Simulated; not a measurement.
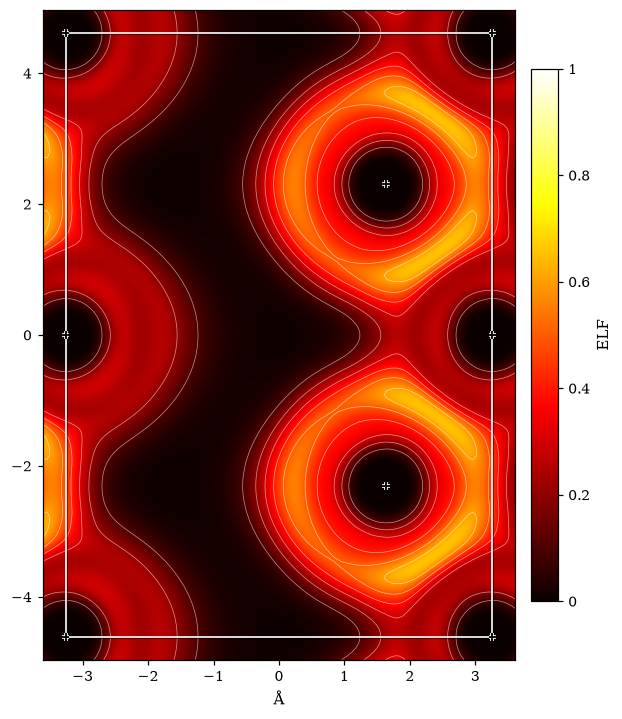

The electron localisation function on a plane through atoms (crosses mark nuclei in the plane).

These are results of an electronic-structure code, DFT, PBEsol, PAW with the program's default frozen-core files, scalar-relativistic; relaxation of cell and atoms, not measurements.

Candidates:
A. ZrSe2, a = 3.73 Å, b = 3.73 Å, c = 6.14 Å, α = 90.00°, β = 90.00°, γ = 120.00°. Space group P-3m1.
B. InSb, a = 6.52 Å, b = 6.52 Å, c = 6.52 Å, α = 90.00°, β = 90.00°, γ = 90.00°. Space group F-43m.
C. LuSb, a = 6.00 Å, b = 6.00 Å, c = 6.00 Å, α = 90.00°, β = 90.00°, γ = 90.00°. Space group Fm-3m; a cell that goes back to a database of computed crystals (as listed there, or changed since), not necessarily the ambient phase.

Question: Which candidate gave the map?

Answer: Candidate B: InSb on the (011) plane of the conventional cell, which holds In and Sb. In–Sb (2.82 Å): the ELF peaks at about 0.65 between the atoms.

Run times: 3 timed runs behind this (PBEsol relaxation; inputs of 2 to 3 atoms) took 14 to 51 s of wall time each, on 1 to 2 threads of Arm Neoverse V1. The hosts were shared, so the times are rough. The program was a development build.
